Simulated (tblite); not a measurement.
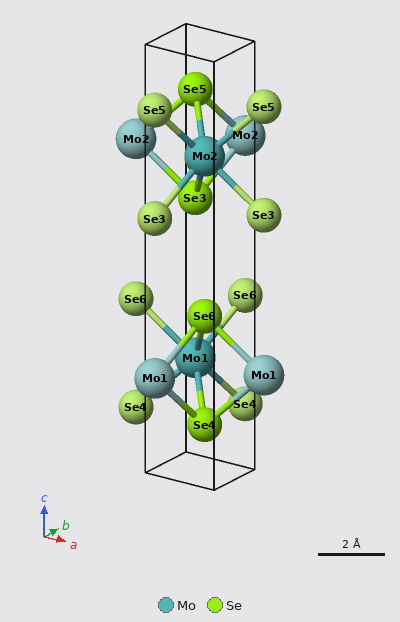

The structure (ball-and-stick view of the cell of the calculation, seen slightly off an axis; neighbours outside the cell are drawn fainter; atoms are numbered from 1 in the order of the input).

Single-point calculation, with input and output: MoSe$_{2}$

The run: single-point calculation of MoSe$_{2}$ (P6₃/mmc, 6 atoms in the cell). Method and program: GFN1-xTB tight binding on a periodic cluster of cells at the zone centre (tblite 0.8.0).

The structure derives from an entry of the Crystallography Open Database. The geometry comes from this level: r2scan-rvv10 (a point of a series of volumes). It belongs to a series of runs on one base structure; here: volume +6%.

Log
```
------------------------------------------------------------
  cycle        total energy    energy error   density error
------------------------------------------------------------
      1     -159.6581714061  -1.5933814E+02   6.3738695E-01
      2     -155.7142548633   3.9439165E+00   6.9302622E-01
      3     -160.0375741140  -4.3233193E+00   3.4469931E-01
      4     -160.6327165687  -5.9514245E-01   8.5693568E-02
      5     -160.6912212639  -5.8504695E-02   1.5290008E-02
      6     -160.6928605586  -1.6392947E-03   5.4032873E-04
      7     -160.6928631887  -2.6300945E-06   3.6359861E-04
      8     -160.6928694568  -6.2681395E-06   2.5965479E-04
      9     -160.6928725818  -3.1249423E-06   1.7291509E-04
     10     -160.6928728221  -2.4035768E-07   4.5467830E-05
     11     -160.6928728484  -2.6261120E-08   9.9043230E-06
------------------------------------------------------------

 total:                                   3.009 sec
energy_per_cell -485.85286604914825
homo -6.705247093325518
lumo -5.496665386490164
stress [[0.9899942479936783, -0.0003337828791601819, 1.4362035772834476e-06], [-0.0003337828791604288, 0.9896088253595869, -8.291925960846896e-07], [1.4362035772409812e-06, -8.291925960458263e-07, -1.1137888708233765]]
charges [0.15389285474714687, 0.15389285474752812, -0.0769471895946906, -0.07694825328581244, -0.07694825328588302, -0.0769471895943975]
electrons 36.0
```

This output came from the following input.

Input
```python
import json
from ase import Atoms
from ase.build import make_supercell
from ase.units import Bohr, GPa, Hartree
from tblite.interface import Calculator

atoms = Atoms(['Mo', 'Mo', 'Se', 'Se', 'Se', 'Se'],
              cell=[[3.37016974, 0.0, 0.0], [-1.68508487, 2.91865261, 0.0], [0.0, 0.0, 13.35016516]],
              scaled_positions=[[0.333333333, 0.666666667, 0.25], [0.666666667, 0.333333333, 0.75], [0.333333333, 0.666666667, 0.623418517], [0.666666667, 0.333333333, 0.123418517], [0.333333333, 0.666666667, 0.876581483], [0.666666667, 0.333333333, 0.376581483]],
              pbc=True)
cluster = make_supercell(atoms, [[3, 0, 0], [0, 3, 0], [0, 0, 1]])
calc = Calculator('GFN1-xTB', cluster.numbers, cluster.positions / Bohr, lattice=cluster.cell[:] / Bohr, periodic=cluster.pbc)
calc.set('temperature', 0.02 / Hartree)
calc.set('max-iter', 150)
res = calc.singlepoint()
levels = res.get('orbital-energies') * Hartree
nv = round(res.get('orbital-occupations').sum() / 2)
cells = len(cluster) // len(atoms)
out = {'energy_per_cell': res.get('energy') * Hartree / cells, 'homo': levels[nv - 1], 'lumo': levels[nv],
       'stress': (-res.get('virial') * Hartree / cluster.get_volume() / GPa).tolist(), 'charges': res.get('charges')[:len(atoms)].tolist(), 'electrons': 2 * nv / cells}
json.dump(out, open('results.json', 'w'))
for key, value in out.items():
    print(key, value)
```

Launched with:
```bash
python run.py
```

Summary

```csv
quantity,value
outcome,converged
space group (tolerance 0.01 Å),P6₃/mmc (194)
electrons treated,36
total energy,−485.8529 eV
band gap,1.21 eV
pressure,0.29 GPa
hardware,"1 thread of Arm Neoverse V1, 24 GiB of memory available, shared host"
wall time,3.6 s
peak memory,0.12 GiB
```
